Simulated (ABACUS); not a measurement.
Consider MnO.

```
Mn O
1.0
     4.44782    0.00000    0.00000
     0.00000    4.44782    0.00000
     0.00000    0.00000    4.44782
Mn O
4 4
Direct
  0.00000 0.00000 0.00000
  0.50000 0.50000 0.00000
  0.50000 0.00000 0.50000
  0.00000 0.50000 0.50000
  0.50000 0.00000 0.00000
  0.00000 0.50000 0.00000
  0.00000 0.00000 0.50000
  0.50000 0.50000 0.50000
```

Space group Fm-3m; a cell that goes back to a database of computed crystals (as listed there, or changed since), not necessarily the ambient phase; computed pressure about 2 GPa in this cell; spin-polarised.

All numbers below come from Kohn-Sham DFT of a periodic cell, PBE, SG15 ONCV 1.2 PBE (ABACUS 3.10.1).

Q: What can the converged valence pseudo-density, electron localisation function and spin density tell about the bonding?

A: Mn–O (2.22 Å): ρ at the midpoint is about 0.35 e/Å³; the ELF is about 0.15 at the midpoint; no localised pair shows between them.
The largest spin moments sit on Mn: +4.7 μB (×4) in one cell of 8 atoms, with smaller moments on other sites: O (up to +0.10 μB): parallel main moments, as the calculation's own cell holds one site of this kind. The cell of the calculation (2 atoms) carries 4.8 μB of net spin moment.

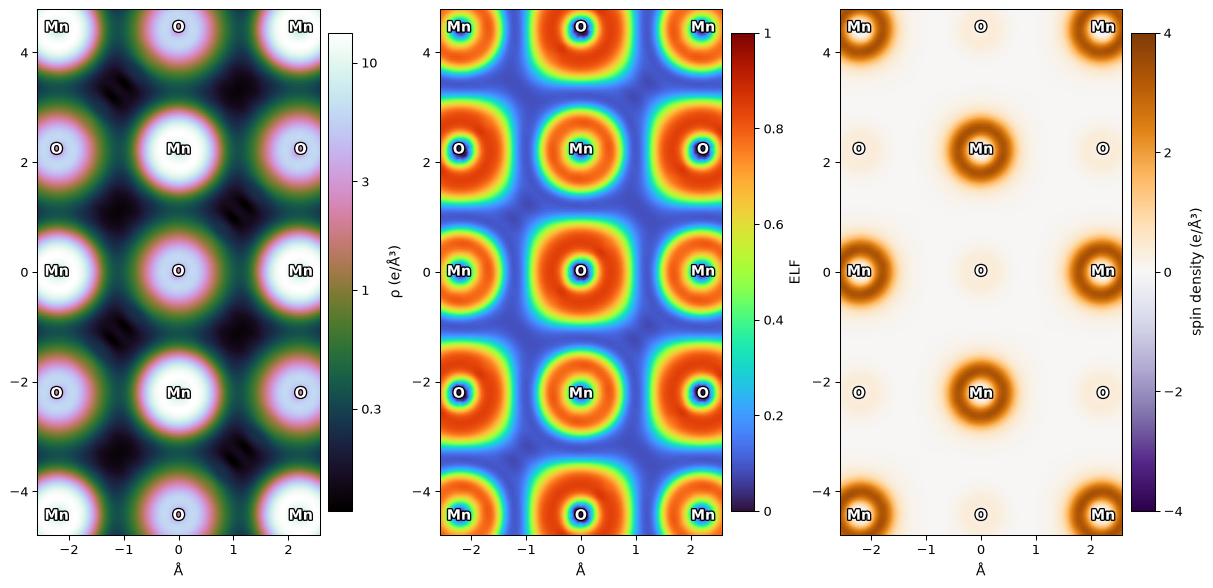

Computed valence pseudo-density, electron localisation function and spin density on the (001) plane of the conventional cell, in this order. 

In a pseudopotential calculation such maps are meaningful between the atoms, not at the nuclei.

Cost: the PBE single point behind this (2 atoms in its input) took 7.1 s of wall time on 8 MPI ranks of Intel Xeon Platinum 8488C (Sapphire Rapids). Launch command: `OMP_NUM_THREADS=1 mpirun -np 8 abacus > log`. The host was shared, so the time is rough.
